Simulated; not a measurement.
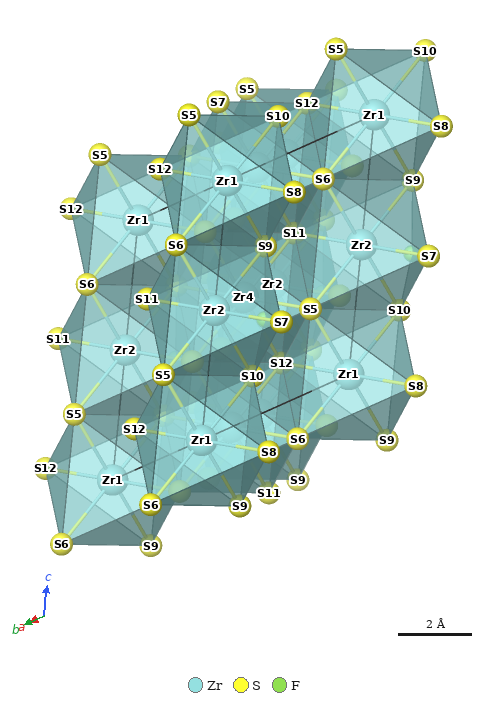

Figure 1. The structure (polyhedral view of the cell of the calculation, seen at an oblique angle; polyhedra are completed across the faces of the cell; atoms are numbered from 1 in the order of the input).

## Two runs on Zr₄S₈F

System: Zr₄S₈F (defect cell, 13 atoms in the cell).
Method of run 1: DFT, PBE, dispersion d3bj, plane waves, PAW, PAW set soft_1, no spin polarisation.

The structure derives from an entry of the Crystallography Open Database. Text and figures count atoms from 1; the logs count them from 0 in places.

### Input file, run 1
```yaml
crystal:
  lattice:
    - [1.8178853625, 3.1486698101, -5.7218810566]
    - [1.8178853625, 3.1486698101, 5.7218810566]
    - [3.6357707249, -6.2973396202, 0.0]
  atoms:
    - { symbol: Zr, position: [1.0, 0.0, 0.0] }
    - { symbol: Zr, position: [1.0, 0.0, 0.5] }
    - { symbol: Zr, position: [0.5, 0.5, 0.0] }
    - { symbol: Zr, position: [0.5, 0.5, 0.5] }
    - { symbol: S, position: [0.0390506309, 0.2942827024, 0.3333333333] }
    - { symbol: S, position: [0.0390506309, 0.2942827024, 0.8333333333] }
    - { symbol: S, position: [0.5390506309, 0.7942827024, 0.3333333333] }
    - { symbol: S, position: [0.5390506309, 0.7942827024, 0.8333333333] }
    - { symbol: S, position: [0.9609493691, 0.7057172976, 0.6666666667] }
    - { symbol: S, position: [0.9609493691, 0.7057172976, 0.1666666667] }
    - { symbol: S, position: [0.4609493691, 0.2057172976, 0.6666666667] }
    - { symbol: S, position: [0.4609493691, 0.2057172976, 0.1666666667] }
    - { symbol: F, position: [0.0550447429, 0.602860832, 0.3728097271] }
kpoints:
  mp_grid: { grid: [4, 4, 4] }
hamiltonian:
  xc: pbe
  pseudopotentials: { kind: paw, paw: { folder: soft_1 } }
  dispersion: d3bj
scf:
  occupations: { method: gaussian, width: 0.05 }
  convergence: { dr2_threshold: 1.0e-06 }
output:
  forces: true
  eigenvalues: true
  stress: true
```

Command:
```bash
dft run input.yaml --threads 4 --pin off --max-ram 8192MiB --backend cpu --events-out ev --progress --plain --runs-dir out
```

Hardware: 4 threads of Arm Neoverse N1, 98 GiB of memory available, shared host.

### Output, shortened to warnings, some set-up lines, iterations and results (run 1)
```
Warning: scf.convergence.dr2_threshold = 1e-6 eV is looser than this run's default, which is 1e-7 eV or tighter. The error in the forces grows as the threshold's square root, so leave the key out unless less accurate forces are enough
Warning: output.stress: scf.convergence.dr2_threshold = 1e-6 eV is looser than the 1.3e-9 eV advised for a printed stress (1e-10 eV for each atom of the cell: 13). What an SCF threshold leaves in a stress goes as its square root, and in the free energy as the threshold itself, and one threshold admits the most on a small cell: of the crystals measured, under no hybrid functional and no lock of …
Basis set: ecut = 420 eV, 5103 PW (Γ), exchange–correlation on 96×96×100 points (8 copies of the dense FFT grid, shifted against one another)
Symmetry: 1 space group operations
k-points: 36 of 64 (time reversal used)
Initial density: superposition of atomic densities (chi_scale 0.1, normalization cell, long waves kept (reshape's long-wave potential 0.12 eV rms))
[...]
SCF iter   1: F=—  HF=-24838.292293 eV  |F-HF|=—  |Δ(HF+E_count)|=         —  Δρ=2.93e-1  dr2=4.64e2  ethr=3.10e-3  ⟨swp⟩=7.2  Hψ=11387  notcnv=0  defer=1
SCF iter   2: F=—  HF=-24794.213787 eV  |F-HF|=—  |Δ(HF+E_count)|=    4.41e1  Δρ=1.64e-1  dr2=5.46e1  ethr=3.10e-3  ⟨swp⟩=11.6  Hψ=15976  notcnv=0  defer=204
SCF iter   3: F=—  HF=-24782.980351 eV  |F-HF|=—  |Δ(HF+E_count)|=    1.12e1  Δρ=5.88e-2  dr2=1.60e1  ethr=3.10e-3  ⟨swp⟩=5.0  Hψ=5963  notcnv=0  defer=256
SCF iter   4: F=—  HF=-24780.527687 eV  |F-HF|=—  |Δ(HF+E_count)|=    2.45e0  Δρ=4.57e-2  dr2=8.44e0  ethr=3.10e-3  ⟨swp⟩=6.1  Hψ=6264  notcnv=0  defer=280
SCF iter   5: F=—  HF=-24779.444056 eV  |F-HF|=—  |Δ(HF+E_count)|=    1.08e0  Δρ=1.36e-2  dr2=3.44e-1  ethr=3.10e-3  ⟨swp⟩=5.0  Hψ=4722  notcnv=0  defer=252
SCF iter   6: F=—  HF=-24779.403338 eV  |F-HF|=—  |Δ(HF+E_count)|=   4.07e-2  Δρ=8.60e-3  dr2=2.80e-1  ethr=3.34e-4  ⟨swp⟩=4.1  Hψ=4441  notcnv=0  defer=270
SCF iter   7: F=—  HF=-24779.368261 eV  |F-HF|=—  |Δ(HF+E_count)|=   3.51e-2  Δρ=2.30e-3  dr2=1.81e-2  ethr=2.72e-4  ⟨swp⟩=3.9  Hψ=3462  notcnv=0  defer=265
SCF iter   8: F=—  HF=-24779.367047 eV  |F-HF|=—  |Δ(HF+E_count)|=   1.21e-3  Δρ=5.94e-4  dr2=1.35e-3  ethr=1.76e-5  ⟨swp⟩=2.4  Hψ=3731  notcnv=0  defer=262
SCF iter   9: F=—  HF=-24779.366985 eV  |F-HF|=—  |Δ(HF+E_count)|=   6.18e-5  Δρ=1.44e-4  dr2=1.10e-4  ethr=1.31e-6  ⟨swp⟩=2.6  Hψ=3423  notcnv=0  defer=261
SCF iter  10: F=—  HF=-24779.366825 eV  |F-HF|=—  |Δ(HF+E_count)|=   1.59e-4  Δρ=5.86e-5  dr2=1.85e-5  ethr=1.07e-7  ⟨swp⟩=2.2  Hψ=3097  notcnv=0  defer=261
SCF iter  11: F=-24779.366825 eV  HF=-24779.366825 eV  |F-HF|=1.66e-7  |Δ(HF+E_count)|=   4.41e-7  Δρ=1.06e-5  dr2=6.71e-7  ethr=9.71e-10  ⟨swp⟩=16.7  Hψ=17335  notcnv=0
SCF 1 converged in 11 iterations: F = -24779.366825 eV  dr2 = 6.71e-7
SCF converged after 11 iterations
Free energy (F): -24779.366825 eV
Harris-Foulkes:  -24779.366825 eV  (|F-HF|=1.66e-7)
Internal energy: -24779.357626 eV  (E = F + TS)
E sigma→0 (E₀):  -24779.362225 eV
Entropy (-TS):   -0.009199 eV (-0.708 meV/atom)
Fermi energy:    8.418810 eV
--- Per-component energies (eV) ---
  E_band       = -595.296318
  E_kinetic    = 2314.278529
  E_local      = -5273.515341  (includes V_loc(G=0)·N_el)
  E_nonlocal   = 655.611370
  E_hartree    = 1865.760578
  E_xc         = -1412.493479
  E_vxc        = -1498.563977  (∫ρ·V_xc dr)
  E_paw        = -16926.540809  (= ΣΔE_a)
  E_vpaw       = -524.658865  (= ΣTr[D̂ρ^β])
  E_aug_tail   = 0.000592  (compensation charges beyond the density's cutoff)
  E_ewald      = -5997.928147
  E_disp       = -4.530919  (pairwise vdW)
  E_smearing   = -0.009199  (= −TS)
  E_closure    = 0.000000  (closes the sum)
  Σ components = -24779.366825   (vs F -24779.366825, Δ=0.00e0)
--- Forces (eV/Å), atoms counted from 1 ---
  atom   1  Zr    -0.04025700     0.42833779     0.08514043
  atom   2  Zr     0.07851353     0.13634232     0.23354037
  atom   3  Zr     0.07600783     0.11827718     0.06838859
  atom   4  Zr     0.21811703     0.04178452    -0.31633954
  atom   5  S     -0.74140894    -0.93159549    -2.07532642
  atom   6  S      0.00268141    -0.13774510     0.03732351
  atom   7  S      0.04156223     0.12222661    -0.05633736
  atom   8  S     -0.00454368    -0.06318723     0.00395764
  atom   9  S      0.65624008    -1.37194137     0.85982731
  atom  10  S     -0.89253931     1.09604835     1.62597166
  atom  11  S     -0.02267734    -0.01466117     0.02359386
  atom  12  S      0.02452518     0.02068998     0.00574506
  atom  13  F      0.60369215     0.55530220    -0.49529387
  max |Σ_I F_I| component: 1.91e-4 eV/Å
--- Stress (GPa, compression-positive) ---
        0.856655      -1.148217       0.629849
       -1.148218       3.548152       1.445795
        0.629848       1.445794       4.432199
  P = ⅓ Tr σ = 2.9457 GPa (29.457 kbar)
```

For run 2 the input was changed thus:
```diff
+basis:
+  ecutwfc: 420
-  convergence: { dr2_threshold: 1.0e-06 }
+  write_density: true
+  write_potential: true
+  elf: true
+  volumetric_format: npy
```

Predict how the results change.

The energy doesn't change within 0.01 meV per atom. The SCF takes 13 iterations against 11.

### Output, shortened to warnings, some set-up lines, iterations and results (run 2)
```
Basis set: ecut = 420 eV, 5103 PW (Γ), exchange–correlation on 96×96×100 points (8 copies of the dense FFT grid, shifted against one another)
Symmetry: 1 space group operations
k-points: 36 of 64 (time reversal used)
Initial density: superposition of atomic densities (chi_scale 0.1, normalization cell, long waves kept (reshape's long-wave potential 0.12 eV rms))
[...]
SCF iter   1: F=—  HF=-24838.292293 eV  |F-HF|=—  |Δ(HF+E_count)|=         —  Δρ=2.93e-1  dr2=4.64e2  ethr=3.10e-3  ⟨swp⟩=7.2  Hψ=11387  notcnv=0  defer=1
SCF iter   2: F=—  HF=-24794.213787 eV  |F-HF|=—  |Δ(HF+E_count)|=    4.41e1  Δρ=1.64e-1  dr2=5.46e1  ethr=3.10e-3  ⟨swp⟩=11.6  Hψ=15976  notcnv=0  defer=204
SCF iter   3: F=—  HF=-24782.980351 eV  |F-HF|=—  |Δ(HF+E_count)|=    1.12e1  Δρ=5.88e-2  dr2=1.60e1  ethr=3.10e-3  ⟨swp⟩=5.0  Hψ=5963  notcnv=0  defer=256
SCF iter   4: F=—  HF=-24780.527687 eV  |F-HF|=—  |Δ(HF+E_count)|=    2.45e0  Δρ=4.57e-2  dr2=8.44e0  ethr=3.10e-3  ⟨swp⟩=6.1  Hψ=6264  notcnv=0  defer=280
SCF iter   5: F=—  HF=-24779.444056 eV  |F-HF|=—  |Δ(HF+E_count)|=    1.08e0  Δρ=1.36e-2  dr2=3.44e-1  ethr=3.10e-3  ⟨swp⟩=5.0  Hψ=4722  notcnv=0  defer=252
SCF iter   6: F=—  HF=-24779.403338 eV  |F-HF|=—  |Δ(HF+E_count)|=   4.07e-2  Δρ=8.60e-3  dr2=2.80e-1  ethr=3.34e-4  ⟨swp⟩=4.1  Hψ=4441  notcnv=0  defer=270
SCF iter   7: F=—  HF=-24779.368261 eV  |F-HF|=—  |Δ(HF+E_count)|=   3.51e-2  Δρ=2.30e-3  dr2=1.81e-2  ethr=2.72e-4  ⟨swp⟩=3.9  Hψ=3462  notcnv=0  defer=265
SCF iter   8: F=—  HF=-24779.367047 eV  |F-HF|=—  |Δ(HF+E_count)|=   1.21e-3  Δρ=5.94e-4  dr2=1.35e-3  ethr=1.76e-5  ⟨swp⟩=2.4  Hψ=3731  notcnv=0  defer=262
SCF iter   9: F=—  HF=-24779.366985 eV  |F-HF|=—  |Δ(HF+E_count)|=   6.18e-5  Δρ=1.44e-4  dr2=1.10e-4  ethr=1.31e-6  ⟨swp⟩=2.6  Hψ=3423  notcnv=0  defer=261
SCF iter  10: F=—  HF=-24779.366988 eV  |F-HF|=—  |Δ(HF+E_count)|=   2.83e-6  Δρ=5.86e-5  dr2=1.85e-5  ethr=1.07e-7  ⟨swp⟩=2.2  Hψ=3086  notcnv=0  defer=261
SCF iter  11: F=—  HF=-24779.366825 eV  |F-HF|=—  |Δ(HF+E_count)|=   1.63e-4  Δρ=1.05e-5  dr2=6.57e-7  ethr=1.79e-8  ⟨swp⟩=2.6  Hψ=3256  notcnv=0  defer=260
SCF iter  12: F=—  HF=-24779.366825 eV  |F-HF|=—  |Δ(HF+E_count)|=   3.73e-7  Δρ=4.65e-6  dr2=1.10e-7  ethr=9.71e-11  ⟨swp⟩=24.6  Hψ=24997  notcnv=0
SCF iter  13: F=-24779.366825 eV  HF=-24779.366825 eV  |F-HF|=3.96e-9  |Δ(HF+E_count)|=   6.12e-8  Δρ=1.19e-6  dr2=7.61e-9  ethr=9.71e-11  ⟨swp⟩=10.0  Hψ=15536  notcnv=0
SCF 1 converged in 13 iterations: F = -24779.366825 eV  dr2 = 7.61e-9
SCF converged after 13 iterations
Free energy (F): -24779.366825 eV
Harris-Foulkes:  -24779.366825 eV  (|F-HF|=3.96e-9)
Internal energy: -24779.357628 eV  (E = F + TS)
E sigma→0 (E₀):  -24779.362226 eV
Entropy (-TS):   -0.009197 eV (-0.707 meV/atom)
Fermi energy:    8.418649 eV
--- Per-component energies (eV) ---
  E_band       = -595.308467
  E_kinetic    = 2314.281367
  E_local      = -5273.536531  (includes V_loc(G=0)·N_el)
  E_nonlocal   = 655.613434
  E_hartree    = 1865.778194
  E_xc         = -1412.493526
  E_vxc        = -1498.564055  (∫ρ·V_xc dr)
  E_paw        = -16926.542092  (= ΣΔE_a)
  E_vpaw       = -524.660342  (= ΣTr[D̂ρ^β])
  E_aug_tail   = 0.000592  (compensation charges beyond the density's cutoff)
  E_ewald      = -5997.928147
  E_disp       = -4.530919  (pairwise vdW)
  E_smearing   = -0.009197  (= −TS)
  E_closure    = -0.000000  (closes the sum)
  Σ components = -24779.366825   (vs F -24779.366825, Δ=0.00e0)
--- Forces (eV/Å), atoms counted from 1 ---
  atom   1  Zr    -0.04018973     0.42830474     0.08525933
  atom   2  Zr     0.07841338     0.13636129     0.23340137
  atom   3  Zr     0.07607684     0.11825495     0.06830844
  atom   4  Zr     0.21801164     0.04180906    -0.31623130
  atom   5  S     -0.74148037    -0.93162501    -2.07553561
  atom   6  S      0.00265879    -0.13779949     0.03724772
  atom   7  S      0.04160510     0.12222700    -0.05644628
  atom   8  S     -0.00448562    -0.06314855     0.00387496
  atom   9  S      0.65628061    -1.37188051     0.85990045
  atom  10  S     -0.89255298     1.09614498     1.62615955
  atom  11  S     -0.02272992    -0.01468986     0.02368093
  atom  12  S      0.02449314     0.02067802     0.00582035
  atom  13  F      0.60387949     0.55536704    -0.49545801
  max |Σ_I F_I| component: 1.96e-5 eV/Å
--- Stress (GPa, compression-positive) ---
        0.856134      -1.148276       0.629972
       -1.148276       3.547741       1.445954
        0.629972       1.445954       4.432227
  P = ⅓ Tr σ = 2.9454 GPa (29.454 kbar)
```

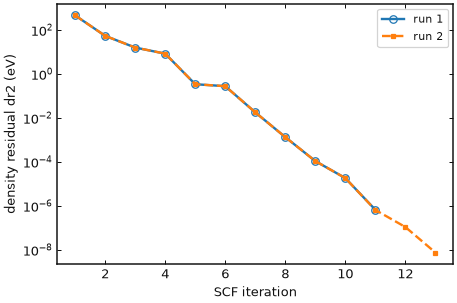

Figure 2. Convergence of the two runs: density residual dr2 against the SCF iteration. Run 1 takes 11 iterations in all, and run 2 takes 13.

### The two runs side by side

| quantity | run 1 | run 2 |
| --- | --- | --- |
| outcome | converged | converged |
| free energy per atom (eV) | −1906.1051 | −1906.1051 |
| energy per atom, smearing taken to zero (eV) | −1906.1048 | −1906.1048 |
| gap on the mesh (eV) | 0.00 | 0.00 |
| largest force (eV/Å) | 2.393 | 2.393 |
| SCF iterations | 11 | 13 |
| irreducible k-points | 36 | 36 |
| plane waves at Γ | 5103 | 5103 |
| wall time (shared host) | 42 s | 56 s |

For both runs: The cell holds an odd number of electrons but the run has no spin polarisation. For run 1: Warnings: the SCF threshold is loose for the printed forces; the SCF threshold is looser than advised for the printed stress.
